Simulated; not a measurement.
## Single-point calculation, with input and output: Al2Ru

Al2Ru (slab, 12 atoms in the cell), computed with DFT PBE, scalar-relativistic, plane waves, PAW, no spin polarisation.

The structure derives from a Materials Project entry. It belongs to a series of runs on one base structure; here: (1 0 1) slab cut from the bulk. Figures and captions count atoms from 1; the log counts them from 0 in places.

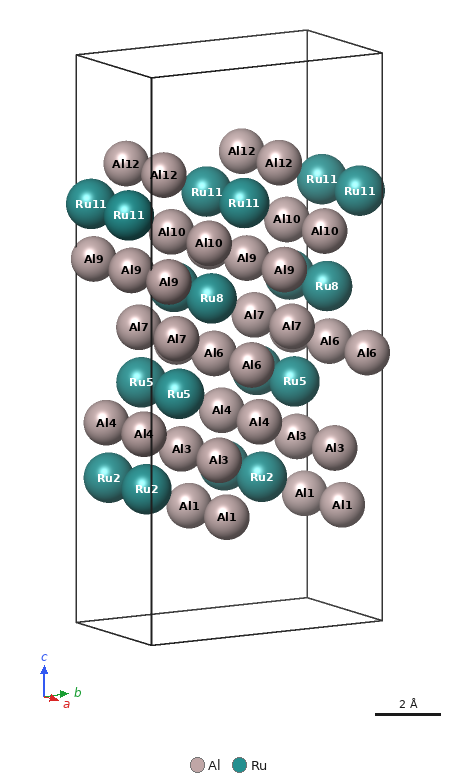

*The input geometry (spheres-only view of the 2 × 2 repeat of the cell, with the vacuum cut short, seen slightly off an axis; atoms are numbered from 1 in the order of the input).*

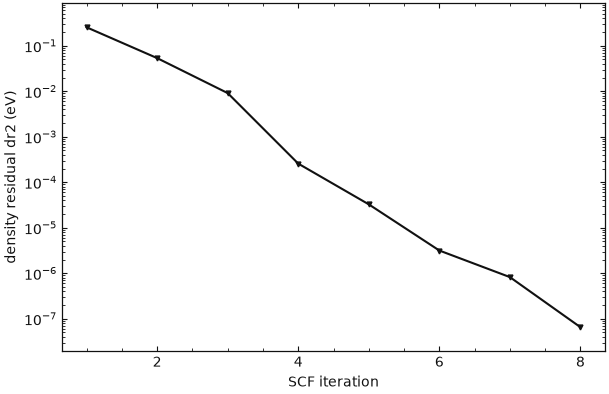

*Convergence of the self-consistent field: density residual dr2 against the SCF iteration.*

The residual falls at every step.

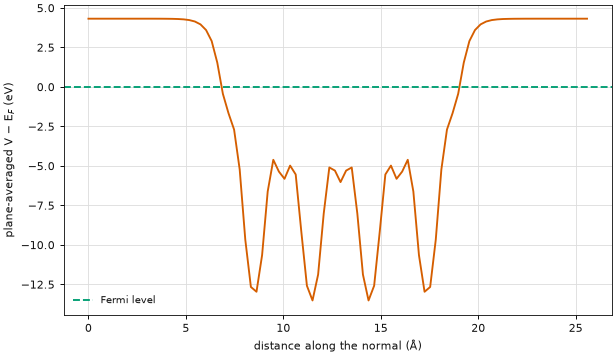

*Plane average of the electrostatic potential energy of an electron across the cell, from the Fermi level.*

The vacuum level lies 4.31 eV above the Fermi level.

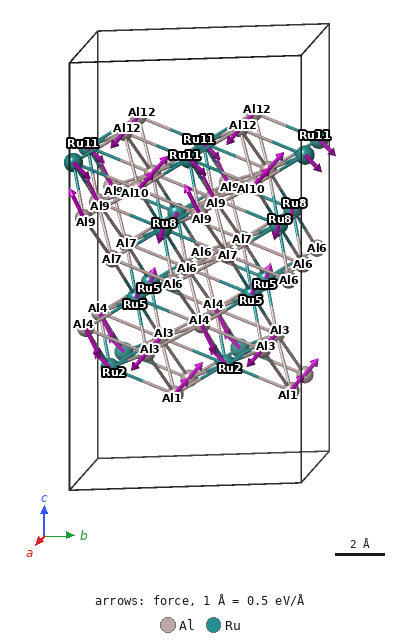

*Forces on the atoms as pink arrows (ball-and-stick view of the 2 × 2 repeat of the cell, with the vacuum cut short, seen slightly off an axis; atoms are numbered from 1 in the order of the input).*

The largest act on Al4, Al9 (0.69 eV/Å); Al3, Al10 (0.51 eV/Å); Ru2, Ru11 (0.50 eV/Å); Al1, Al12 (0.46 eV/Å), among others. The geometry is not a stationary point of this energy.

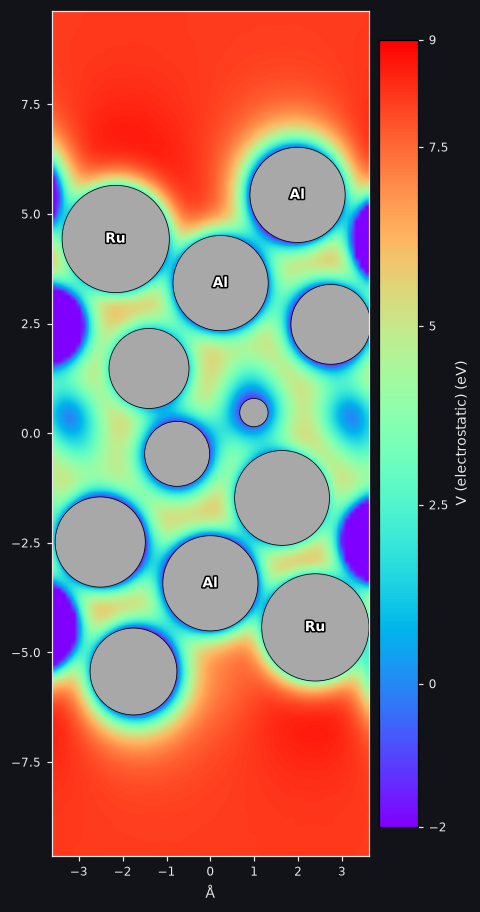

*Electrostatic potential energy of an electron on the (110) plane of the calculation cell, a cut from vacuum to vacuum. Grey discs, where drawn, cover atomic cores.*

The section cuts through Ru and Al sites. The plotted fields are those of the smooth pseudo-waves, so they aren't physical inside the PAW spheres.

The input that produced these results follows, with the program's output.

### Input file
```yaml
crystal:
  lattice:
    - [3.149713419, 0.0, 0.0]
    - [-1.5748567095, 4.5204365598, 0.0]
    - [0.0, 0.0, 25.8685793713]
  atoms:
    - { symbol: Al, position: [0.4206704652, 0.8413409304, 0.289927015] }
    - { symbol: Ru, position: [0.1213727893, 0.2427455786, 0.3288046181] }
    - { symbol: Al, position: [0.8220751134, 0.6441502268, 0.3676822212] }
    - { symbol: Al, position: [0.5420432545, 0.084086509, 0.4040572696] }
    - { symbol: Ru, position: [0.2427455786, 0.4854911572, 0.4429348727] }
    - { symbol: Al, position: [0.9434479027, 0.8868958054, 0.4818124758] }
    - { symbol: Al, position: [0.6634160438, 0.3268320876, 0.5181875242] }
    - { symbol: Ru, position: [0.3641183679, 0.7282367358, 0.5570651273] }
    - { symbol: Al, position: [0.064820692, 0.129641384, 0.5959427304] }
    - { symbol: Al, position: [0.7847888331, 0.5695776662, 0.6323177788] }
    - { symbol: Ru, position: [0.4854911572, 0.9709823144, 0.6711953819] }
    - { symbol: Al, position: [0.1861934813, 0.3723869626, 0.710072985] }
basis:
  ecutwfc: 420
kpoints:
  mp_grid: { grid: [12, 8, 1] }
hamiltonian:
  xc: pbe
scf:
  occupations: { method: gaussian, width: 0.1 }
output:
  forces: true
  stress: true
  eigenvalues: true
  write_density: true
  write_potential: true
  elf: true
  volumetric_format: npy
efield:
  axis: 3
  dipole_correction: true
  ramp_width: 0.04
```

Run as:
```bash
dft run input.yaml --threads 1 --pin off --max-ram 2560MiB --backend cpu --events-out ev --progress --plain --runs-dir out
```

### Log
```
Warning: crystal.symmetry: narrowed to the stabiliser of the k-point mesh — unitary ops 2 → 1; excluded 1 operation that carries a point of the 12×8×1 mesh (shift [0, 0, 0]) off the mesh (the run samples exactly the mesh kpoints.mp_grid names, as under crystal.symmetry.detect: false, and its converged state has the mesh's symmetry, not the crystal's; ε∞, the Born charges and the force constants of a linear response (`dielectric:` by the response, `phonons.method: dfpt`) are averaged over those of the crystal's operations that the state keeps within a tolerance, where `mesh_tensors`, `unaveraged_element` or `gamma_mean_max_change_ev_ang2` stands beside them; a row that `dielectric.field_direction` solves alone is averaged likewise, with nothing beside; a Γ-centred mesh of equal divisions is mapped onto itself by every operation and keeps the whole group, as does a half-shifted one under kpoints.further_shifts: images)
Engine: dft, x86_64-unknown-linux-gnu
Pseudopotentials: kind: paw
Pseudopotential: Al, paw, valence charge 3, recommended cutoff 420 eV (normal), Al.paw
Pseudopotential: Ru, paw, valence charge 16, recommended cutoff 420 eV (normal), Ru.paw
Functional definition: PBE
  parameter kappa = 0.804
  parameter beta = 0.06672455060314922
  exchange = pbe_x(kappa = kappa, mu = beta*pi^2/3)
  correlation = pbe_c(beta = beta)
Crystal: 12 atoms, lattice volume = 368.319 Å³
Basis set: ecut = 420 eV, 7121 PW (Γ), exchange–correlation on 48×64×360 points (8 copies of the dense FFT grid, shifted against one another)
Bands: 56, of which v1, the nominal top of the filled ones, is band 44 counted from 1 (43 counted from 0)
Symmetry: 1 space group operations
k-points: 50 of 96 (time reversal used)
Non-local potential: Al, projectors of the file, l = 0: 2, l = 1: 2, l = 2: 1
Non-local potential: Ru, projectors of the file, l = 0: 3, l = 1: 2, l = 2: 2, l = 3: 1
PAW form: soft (Blöchl's): semilocal exchange-correlation on the pseudo side does not see the compensation charge
PAW one-centre angular grid: Al, 110 points (default); XC on 64 Gauss nodes
PAW one-centre angular grid: Ru, 590 points (default); XC on 64 Gauss nodes
Initial density: superposition of atomic densities (neutral atoms: chi_scale 0, normalization atom), corrected by the library's trained network
Initial wavefunctions: pseudopotential atomic-orbital guess
Functional: x = pbe(κ = 0.804, μ = 0.2195149727645171), c = pbe(β = 0.06672455060314922)
SCF iter   1: F=—  HF=-27818.670529 eV  |F-HF|=—  |Δ(HF+E_count)|=         —  Δρ=4.21e-3  dr2=2.55e-1  ethr=1.77e-3  p=0.000 e·Å  D=1.01e-13 V/Å  ΔV_dip=-0.00 eV  dr2_dipole=6.10e-7  V_vac-E_F(+/−)=4.36/4.36 eV  ⟨swp⟩=9.3  Hψ=14166  notcnv=0  defer=26
efield: sawtooth ramp at fractional position 0.9800 (placed from the atoms, in the widest stretch of the axis that holds none; the zero of the levels goes with the place), width 0.0400; the density the first Hamiltonian is built on has a dipole p = 0.000 e·Å; the dipole correction subtracts the counter field D = 1.01e-13 V/Å, which shifts the + side's vacuum level by -0.00 eV against the − side's; the planar-averaged density in the ramp window peaks in size at 3.1e-5 e/Å³
preconditioner: auto → LDOS  [metal: Δε(μ)=0.017 eV  Ē_g=5.661 eV  σ=0.100 eV  W_gap=0.10  n_scr=54 (ndim 8)  ℏωp=14.5 eV  f_vac=0.451  D(μ)=5.04/eV (n_scr^D=26)  β→1.0]
SCF iter   2: F=—  HF=-27818.661258 eV  |F-HF|=—  |Δ(HF+E_count)|=   9.27e-3  Δρ=2.52e-3  dr2=5.36e-2  ethr=2.89e-4  p=-0.000 e·Å  D=-1.54e-5 V/Å  ΔV_dip=0.00 eV  dr2_dipole=2.99e-7  V_vac-E_F(+/−)=4.30/4.30 eV  ⟨swp⟩=2.0  Hψ=3867  notcnv=0  defer=191
SCF iter   3: F=—  HF=-27818.657171 eV  |F-HF|=—  |Δ(HF+E_count)|=   4.09e-3  Δρ=1.04e-3  dr2=9.12e-3  ethr=6.09e-5  p=0.000 e·Å  D=2.08e-6 V/Å  ΔV_dip=-0.00 eV  dr2_dipole=2.73e-7  V_vac-E_F(+/−)=4.31/4.31 eV  ⟨swp⟩=2.0  Hψ=3643  notcnv=0  defer=191
SCF iter   4: F=—  HF=-27818.656284 eV  |F-HF|=—  |Δ(HF+E_count)|=   8.87e-4  Δρ=1.65e-4  dr2=2.57e-4  ethr=1.04e-5  p=-0.000 e·Å  D=-2.99e-7 V/Å  ΔV_dip=0.00 eV  dr2_dipole=4.82e-8  V_vac-E_F(+/−)=4.31/4.31 eV  ⟨swp⟩=2.1  Hψ=3752  notcnv=0  defer=191
SCF iter   5: F=—  HF=-27818.656285 eV  |F-HF|=—  |Δ(HF+E_count)|=   9.14e-7  Δρ=7.24e-5  dr2=3.27e-5  ethr=2.92e-7  p=-0.000 e·Å  D=-7.37e-7 V/Å  ΔV_dip=0.00 eV  dr2_dipole=2.89e-10  V_vac-E_F(+/−)=4.31/4.31 eV  ⟨swp⟩=2.9  Hψ=4917  notcnv=0  defer=191
SCF iter   6: F=—  HF=-27818.656314 eV  |F-HF|=—  |Δ(HF+E_count)|=   2.89e-5  Δρ=2.27e-5  dr2=3.16e-6  ethr=3.71e-8  p=-0.000 e·Å  D=-7.37e-7 V/Å  ΔV_dip=0.00 eV  dr2_dipole=1.64e-9  V_vac-E_F(+/−)=4.31/4.31 eV  ⟨swp⟩=2.4  Hψ=4269  notcnv=0  defer=145
SCF iter   7: F=—  HF=-27818.656316 eV  |F-HF|=—  |Δ(HF+E_count)|=   2.19e-6  Δρ=1.02e-5  dr2=8.23e-7  ethr=3.59e-9  p=-0.000 e·Å  D=-4.78e-7 V/Å  ΔV_dip=0.00 eV  dr2_dipole=5.96e-10  V_vac-E_F(+/−)=4.31/4.31 eV  ⟨swp⟩=2.2  Hψ=4138  notcnv=0  defer=138
SCF iter   8: F=-27818.656316 eV  HF=-27818.656316 eV  |F-HF|=9.23e-8  |Δ(HF+E_count)|=   7.26e-8  Δρ=3.84e-6  dr2=6.52e-8  ethr=1.14e-10  p=-0.000 e·Å  D=-2.69e-7 V/Å  ΔV_dip=0.00 eV  dr2_dipole=2.59e-10  V_vac-E_F(+/−)=4.31/4.31 eV  ⟨swp⟩=21.6  Hψ=27944  notcnv=0
SCF 1 converged in 8 iterations: F = -27818.656316 eV  dr2 = 6.52e-8
  greatest PAW one-centre occupation: 0.998 electrons in one spin orbital (limit 2), on the Ru atom at site 1 (counted from 0), in its partial waves of l = 0
WARN: The output density's exchange-correlation potential varies sharply where the density is thin. Do not read a vacuum level from v_tot or v_xc, or from such a field of the output density. On a cell that repeats whose density bears no net charge and no dipole along the vacuum's axis use v_es (v_loc + v_h of the components); under efield.dipole_correction with no amplitude use v_es + v_field, which holds any external_charges[].barrier, or the levels of the report's work_function block, which leave it out; under a non-zero efield.amplitude the vacuum is tilted and has no level; on a cell that repeats and bears such a dipole with no correction it is tilted too, and efield.dipole_correction with no amplitude gives each side of its ramp a level where efield: is served; in a cell that repeats whose density bears a net charge (total_charge, or a fill off its count) it is curved and has none; of a slab under crystal.periodic whose density bears no net charge use v_es, which has a level on each side, short of where the two are joined; of another it falls or rises all the way out and has none; of a slab beside external_charges read slab_vacuum_level instead, which it has where they leave it neutral. The grid or the basis barely resolves most such structure, and the values can differ between equally converged runs; as a rule a tighter scf.convergence.dr2_threshold does not remove it. Where the density itself ripples (under the LDA too) a higher basis.ecutwfc lessens it. The files hold the spikes' plane waves up to the density's cutoff. Files: v_tot_of_output_density and the like, and their columns of v_z.tsv (output.write_potential); v_xc_of_output_density and the like, and their columns of v_comp_z.tsv (output.write_potential_components). Measured: with its Gaussian average of σ = 0.25 Å subtracted twice, the exchange-correlation potential is over 0.1 eV at 30 of the grid points where the equally averaged density (valence and model cores) is under 1e-3 e/Å³, and 0.199 eV at the most among them, at an averaged density of 2.9e-8 e/Å³. The input density's (outcome.potential() and, of a run that writes arrays, v_tot and v_xc) is over 0.1 eV, so measured, at 240 points of its own thin density, 0.152 eV at the most. See output.write_potential in the manual, Limitations
SCF converged after 8 iterations
Free energy (F): -27818.656316 eV
Harris-Foulkes:  -27818.656316 eV  (|F-HF|=9.23e-8)
Internal energy: -27818.629455 eV  (E = F + TS)
E sigma→0 (E₀):  -27818.642885 eV
Entropy (-TS):   -0.026862 eV (-2.238 meV/atom)
Fermi energy:    3.859171 eV
Dipole field:    D = 0.000016 V/Å  (p = 0.000032 e·Å, saw-weighted, corrected)
Work function:   Φ+ = 4.3147 eV   Φ− = 4.3151 eV
Levels:          The Fermi level and band energies are counted from a zero that moves with the ramp; work functions are not
--- Per-component energies (eV) ---
  E_band       = -1425.941056
  E_kinetic    = 2249.057946
  E_local      = -72515.334616  (includes V_loc(G=0)·N_el)
  E_nonlocal   = 1458.524869
  E_hartree    = 34746.013804
  E_xc         = -1081.147649
  E_vxc        = -1189.584138  (∫ρ·V_xc dr)
  E_paw        = -17585.162328  (= ΣΔE_a)
  E_vpaw       = -920.643047  (= ΣTr[D̂ρ^β])
  E_aug_tail   = -0.000713  (compensation charges beyond the density's cutoff)
  E_efield     = 0.000000  (sawtooth field / dipole correction)
  E_vefield    = 0.000000  (∫n·V_field dr)
  E_ewald      = 24909.419232
  E_smearing   = -0.026862  (= −TS)
  E_closure    = 0.000000  (closes the sum)
  Σ components = -27818.656316   (vs F -27818.656316, Δ=0.00e0)
--- Forces (eV/Å), atoms counted from 1 ---
  atom   1  Al     0.00070231     0.28663204     0.35903047
  atom   2  Ru     0.00257515    -0.35511526     0.34655433
  atom   3  Al    -0.00087894    -0.33075211    -0.38533397
  atom   4  Al    -0.00113734     0.30487947    -0.61463720
  atom   5  Ru    -0.00104770     0.09150539     0.33393405
  atom   6  Al    -0.00029475    -0.08033051     0.02599883
  atom   7  Al     0.00029468     0.08032868    -0.02599845
  atom   8  Ru     0.00104728    -0.09150759    -0.33393554
  atom   9  Al     0.00113728    -0.30487562     0.61463455
  atom  10  Al     0.00087889     0.33075127     0.38533296
  atom  11  Ru    -0.00257465     0.35511239    -0.34655529
  atom  12  Al    -0.00070227    -0.28663056    -0.35902899
  max |Σ_I F_I| component: 4.25e-6 eV/Å
--- Stress (GPa, compression-positive) ---
       -1.776899       0.001796      -0.006698
        0.001796      -3.619048       0.255037
       -0.006698       0.255035      -0.997218
  P = ⅓ Tr σ = -2.1311 GPa (-21.311 kbar)
--- Band table (eV; the first three rows and the last of 50) ---
  k-point 0: bands = ["-68.4837", "-68.4798", "-67.9481", "-67.9481", "-38.5798", "-38.5208", "-38.5181", "-38.5130", "-38.4404", "-38.4351", "-38.0531", "-38.0530", "-37.9308", "-37.9307", "-37.8864", "-37.8864", "-6.4495", "-5.6114", "-4.4683", "-3.2394", "-1.5389", "-1.0763", "-0.8936", "-0.0237", "0.0948", "0.1604", "0.4753", "0.8886", "1.2205", "1.3084", "1.3646", "1.5966", "1.7970", "2.1578", "2.1858", "2.3321", "2.3803", "2.4519", "2.6934", "2.9201", "3.0116", "3.3693", "3.4268", "3.4992", "3.5127", "4.8341", "5.2936", "6.1235", "6.6360", "7.1097", "7.2023", "7.3576", "7.5476", "7.8625", "8.0656", "8.3652"]
  k-point 1: bands = ["-68.4837", "-68.4798", "-67.9481", "-67.9481", "-38.5798", "-38.5208", "-38.5182", "-38.5130", "-38.4406", "-38.4352", "-38.0533", "-38.0531", "-37.9308", "-37.9308", "-37.8864", "-37.8864", "-6.3291", "-5.4979", "-4.3677", "-3.1343", "-1.6112", "-1.5149", "-1.0551", "-0.3237", "-0.0848", "0.3197", "0.5031", "1.0114", "1.2392", "1.3594", "1.4189", "1.7472", "1.7987", "2.1087", "2.2273", "2.3808", "2.3905", "2.4817", "2.5851", "2.9403", "3.0367", "3.1530", "3.3104", "3.4277", "3.5158", "4.7235", "5.2004", "6.0122", "6.5411", "7.0417", "7.2429", "7.3670", "7.6536", "7.9774", "8.2640", "8.4663"]
  k-point 2: bands = ["-68.4836", "-68.4798", "-67.9481", "-67.9481", "-38.5798", "-38.5208", "-38.5182", "-38.5130", "-38.4412", "-38.4355", "-38.0535", "-38.0534", "-37.9310", "-37.9309", "-37.8864", "-37.8864", "-5.9754", "-5.1691", "-4.0937", "-2.8702", "-2.4815", "-1.7205", "-1.5386", "-0.8312", "-0.1932", "0.2677", "0.6041", "0.9422", "1.2081", "1.4812", "1.7069", "1.7998", "1.9439", "2.0454", "2.3276", "2.3895", "2.3989", "2.5411", "2.5455", "2.8141", "2.8278", "2.9959", "3.0962", "3.4316", "3.5229", "4.4946", "4.9290", "5.5663", "6.2404", "7.0146", "7.4738", "7.6882", "7.9896", "8.2156", "8.2711", "8.5777"]
  k-point 49: bands = ["-68.4760", "-68.4723", "-67.9408", "-67.9407", "-38.6365", "-38.6296", "-38.5667", "-38.5095", "-38.4291", "-38.4240", "-38.0420", "-38.0418", "-37.9994", "-37.9994", "-37.9203", "-37.9202", "-2.7449", "-2.4930", "-2.2090", "-2.1633", "-1.9430", "-1.2607", "-1.0117", "-0.2052", "0.1149", "0.1857", "0.5910", "0.7659", "0.7664", "1.2284", "1.2370", "1.3200", "1.3400", "1.6608", "1.8831", "1.9960", "2.2091", "2.3928", "2.7228", "2.8853", "2.9459", "3.8229", "4.0661", "4.1382", "4.2064", "4.6010", "4.6144", "5.1996", "5.2289", "5.9633", "6.1823", "6.2418", "7.0569", "7.1179", "7.3620", "7.6217"]
```

### Key numbers

```csv
quantity,value
outcome,converged
electrons treated,88
free energy,−27818.6563 eV
"work function, top face",4.31 eV
"work function, bottom face",4.32 eV
Fermi energy,3.859 eV
gap on the k-point mesh,none (metallic)
work function (upper face),4.31 eV
largest force (length of the vector),0.686 eV/Å
hardware,"1 thread of Intel Xeon @ 2.50GHz (Skylake/Cascade Lake), 189 GiB of memory available, shared host"
wall time,5.2 min
peak memory,0.96 GiB
```

Warnings of the run: the k-point mesh lowers the symmetry that the run can use; the exchange-correlation potential is rough where the density is thin.
